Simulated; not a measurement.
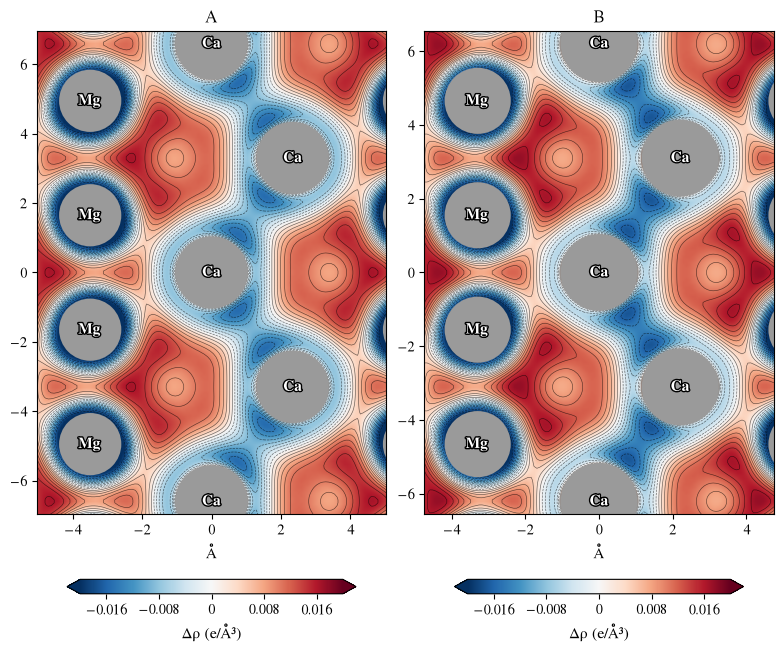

CaMg2: deformation density on the (110) plane of the conventional cell at two volumes, with the same fractional coordinates and one colour scale. Grey discs cover the cores.

Space group R-3m. The cell comes from a database of computed structures, not from a measurement.

The calculation used DFT PBEsol, scalar-relativistic, plane waves, PAW.

**How do the two volumes compare, and how does the bonding charge respond?**

A is the larger cell: A has 120 % of the volume of B.
From B to A, Mg–Mg goes from 3.10 to 3.30 Å, and Δρ at its midpoint stays at +0.008 e/Å³.
The pressure is −0.6 GPa in B and −4.3 GPa in A.
The rearranged charge is 0.12 e an atom in B and 0.14 e in A.

Run times: 47 s (base cell) and 52 s (scaled cell), on 2 threads of Arm Neoverse N1, on a shared host.
